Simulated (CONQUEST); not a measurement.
**SnS: 7 runs along one coordinate**

System: SnS (Pnma, 8 atoms in the cell).
Method: Kohn-Sham DFT of a periodic cell, PBEsol, PseudoDojo NC PBEsol, no spin polarisation (CONQUEST 1.3).

The 7 runs differ only in the geometry, by an even scaling of the cell at fixed fractional positions. The structure derives from an entry of the Crystallography Open Database.

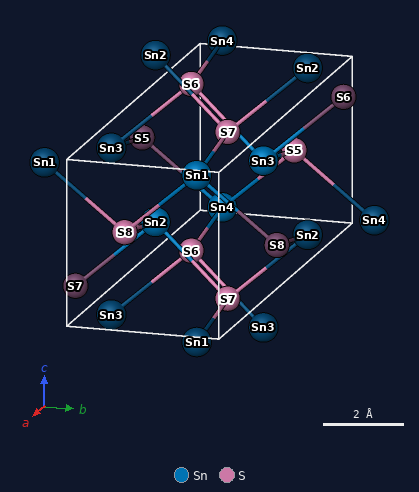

Figure 1. The structure of run 4 (ball-and-stick view of the cell of the calculation, set on other vectors, seen slightly off an axis; neighbours outside the cell are drawn fainter; atoms are numbered from 1 in the order of the input).

**Input of run 4**
```
IO.Title SnS
IO.Coordinates coords.dat
IO.FractionalAtomicCoords T
IO.Iprint 2
IO.Iprint_init 1
General.NumberOfSpecies 2
General.PseudopotentialType hamann
AtomMove.TypeOfRun static
AtomMove.FullStress T
Grid.PointsAlongX 40
Grid.PointsAlongY 48
Grid.PointsAlongZ 108
DM.SolutionMethod diagon
Diag.MPMesh T
Diag.GammaCentred T
Diag.MPMeshX 7
Diag.MPMeshY 6
Diag.MPMeshZ 3
Diag.kT 0.00183747
minE.SCTolerance 1e-6
SC.MaxIters 100
IO.AtomChargeOutput T
%block ChemicalSpeciesLabel
1 118.710 Sn
2 32.070 S
%endblock
```

Command:
```bash
Conquest
```

Lattice vectors (Å) and fractional positions of run 4:
```
   3.987000    0.000000    0.000000
   0.000000    4.334000    0.000000
   0.000000    0.000000   11.200000
Sn  0.750000  0.880200  0.880600
Sn  0.250000  0.380200  0.619400
Sn  0.750000  0.619800  0.380600
Sn  0.250000  0.119800  0.119400
S   0.750000  0.520700  0.149200
S   0.250000  0.020700  0.350800
S   0.750000  0.979300  0.649200
S   0.250000  0.479300  0.850800
```

Run 2 has the same physical settings and fractional positions; its lattice vectors (Å) are:
```
   3.933115    0.000000    0.000000
   0.000000    4.275425    0.000000
   0.000000    0.000000   11.048630
```

**Results, with one run withheld**

| run | volume per atom (Å³) | free energy per atom, from the lowest run given (meV) | pressure (GPa) | gap on the mesh (eV) |
| --- | --- | --- | --- | --- |
| 1 | 22.740 | 20.99 | 4.60 | 0.70 |
| 2 | 23.224 | ? | ? | ? |
| 3 | 23.708 | 2.76 | 1.57 | 0.86 |
| 4 | 24.192 | 0.00 | 0.26 | 0.93 |
| 5 | 24.675 | 1.21 | −0.97 | 0.99 |
| 6 | 25.159 | 5.70 | −1.95 | 1.02 |
| 7 | 25.643 | 13.04 | −2.90 | 1.04 |

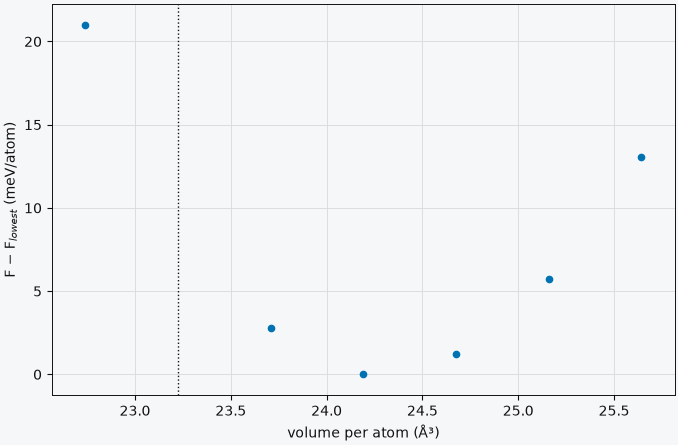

Figure 2. Free energy per atom of the runs given; the dotted line marks run 2.

What should run 2 give?

A cubic polynomial in V^(−2/3) (the Birch–Murnaghan form), fitted to the 6 runs given, misses them by at most 0.09 meV per atom. With x = V^(−2/3) − 0.11913 Å⁻², it reads F = 0.038977 − 189.83 x + 7.2608e+05 x² + 2.2874e+06 x³ (meV per atom). At run 2 it gives 9.50 meV per atom, and the run itself gives 9.59. The slope of the fit gives a pressure −dF/dV of 3.00 GPa there, and the run prints 3.03 GPa. The fit has its minimum at 24.280 Å³ per atom, where V d²F/dV² gives 60.6 GPa. Cell shape and fractional positions are held, so this is the stiffness under even scaling; the relaxed bulk modulus wasn't computed and can be far lower in a crystal of layers, chains or molecules like this one. The gap on the mesh goes, without turning, from 0.70 eV in run 1 to 1.04 eV in run 7; run 2 has 0.78 eV. These are gaps of this functional on this mesh, which can miss the band edges; they aren't the measured gap.

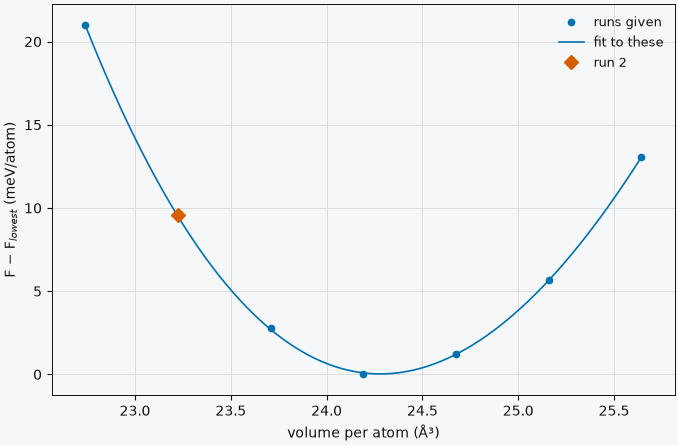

Figure 3. The fit and the withheld run.

**Some lines of the output (run 2)**
```
[...]
          DFT Total Energy                 :      -358.648835871556628 Ha
          Free Energy (E-TS)               :      -358.649291500588447 Ha
          DFT Total Energy                 :      -358.648942765797983 Ha
          Free Energy (E-TS)               :      -358.649187709203488 Ha
          DFT Total Energy                 :      -358.649161239082389 Ha
          Free Energy (E-TS)               :      -358.649178510234492 Ha
          DFT Total Energy                 :      -358.649177508341268 Ha
          Free Energy (E-TS)               :      -358.649178405224518 Ha
          DFT Total Energy                 :      -358.649177660002579 Ha
          Free Energy (E-TS)               :      -358.649178393235616 Ha
          DFT Total Energy                 :      -358.649177673609870 Ha
      | Free Energy as E-TS      =      -358.649178393235616 Ha
      |* DFT total energy        =      -358.649177673609870 Ha
    force: Average pressure:      3.02976944 GPa
```

Notes: With a small basis of atomic orbitals these values can differ much from converged plane-wave results.

Cost: 7 timed runs behind this (PBEsol equation of state) took 78 to 96 s of wall time each (median 86 s), on one thread of Intel Xeon Platinum 8375C (Ice Lake). The hosts were shared, so the times are rough.
